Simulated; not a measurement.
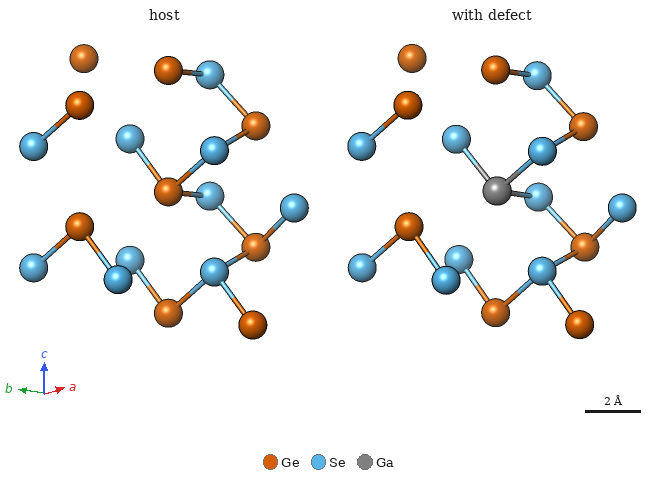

Left: perfect GeSe. Right: the same region with one point defect, after relaxing the atoms in a supercell of 32 sites. The picture is a ball-and-stick view of the atoms within 6.0 Å of one point, in a slice 4.2 Å thick across the line of sight, seen from a free direction.

Level of theory: DFT PBE, scalar-relativistic, plane waves, PAW. Set-up: plane-wave cutoff 420 eV; k-point mesh 2 × 2 × 2; occupations gaussian; smearing width 0.01 eV; mesh shifted by (0.5, 0.5, 0.5); collinear spin. The cell is small and the k-mesh coarse, so the numbers are rough. The axes drawn are those of the host's conventional cell.

**What kind of defect was made?**

A germanium atom is replaced by gallium.

The charge state of the cell is 0.

**How does the lattice respond?**

In the host the Ge atom has 3 Se at 2.59 to 2.60 Å; the Ga atom ends with 3 Se at 2.60 Å. Of the host's atoms, a selenium atom moves furthest from its site, by 0.06 Å. The Ga atom itself moves about 0.05 Å from where it was put, the exact value depending on how a shift of the host is counted. Relaxing the atoms from the host's sites lowers the energy by 0.04 eV. At a tolerance of 0.02 Å the relaxed supercell has space group Cm.

Limits of the set-up: without a dispersion correction the spacing of layers or molecules that only dispersion holds together is unreliable.

Wall time of the runs with 32 atoms in the input, where recorded: PBE single point, 18 s; PBE relaxation, 7.3 min. They ran on 4 threads of Arm Neoverse V1. Launch command: `dft run input.yaml --threads 4 --pin off --max-ram 10240MiB --backend cpu --events-out ev --progress --plain --runs-dir out`. The times give a sense of scale, and aren't a controlled comparison. The machines were shared with other jobs. The program was a development build.
